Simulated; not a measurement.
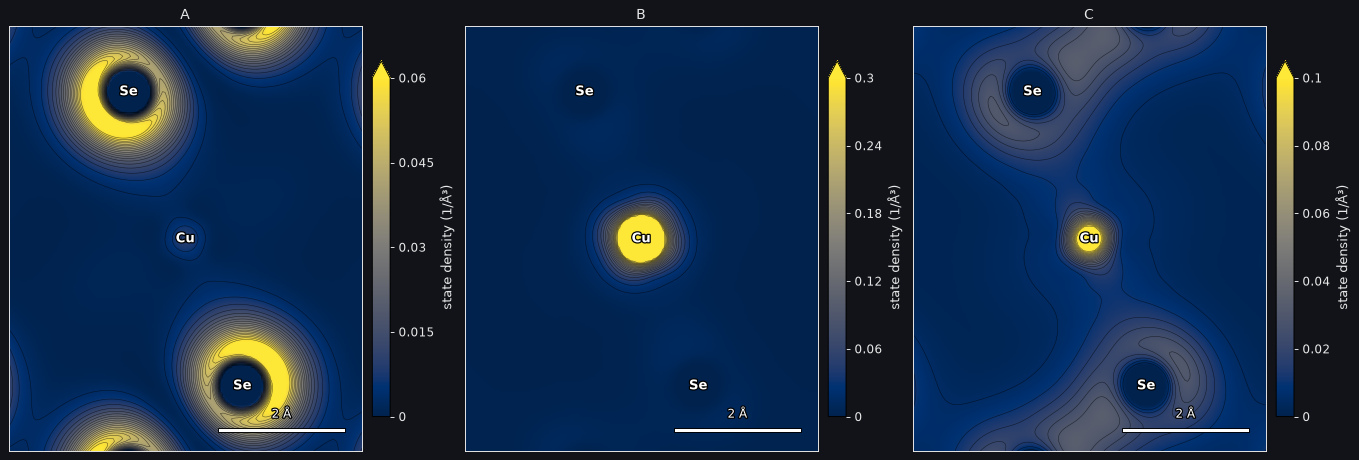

CuSe2: densities of the states in three energy windows, on the (001) plane of the conventional cell.

Space group Pnnm; not relaxed (largest force 0.4 eV/Å); the calculation finds a residual pressure of about 2 GPa at this fixed cell; spin-polarised.

Theory: DFT PBE, scalar-relativistic, plane waves, PAW.

In a PAW calculation such maps are meaningful between the atoms, not at the nuclei.

The windows, about the Fermi level, are −12.7 to −11.7 eV, −6.5 to −4.3 eV and −4.3 to −2.2 eV. Which panel shows which?

Answer. Panel A: −12.7 to −11.7 eV, a separate group of bands, mainly Se 4s (85 %).
Panel B: −4.3 to −2.2 eV, the middle third of the occupied valence band, mainly Cu 3d (70 %) and Se 4p (30 %).
Panel C: −6.5 to −4.3 eV, the lower third of the occupied valence band, mainly Se 4p (80 %) and Cu 3d (10 %).
The characters are Löwdin shares on a minimal set of atomic orbitals.

Of two timed runs behind this (inputs of 6 atoms), the shorter took 2.4 min of wall time and the longer 2.7 min, on 2 threads of Intel Xeon at 2.5 GHz (Skylake/Cascade Lake). The hosts were shared with other jobs. The program was a development build.
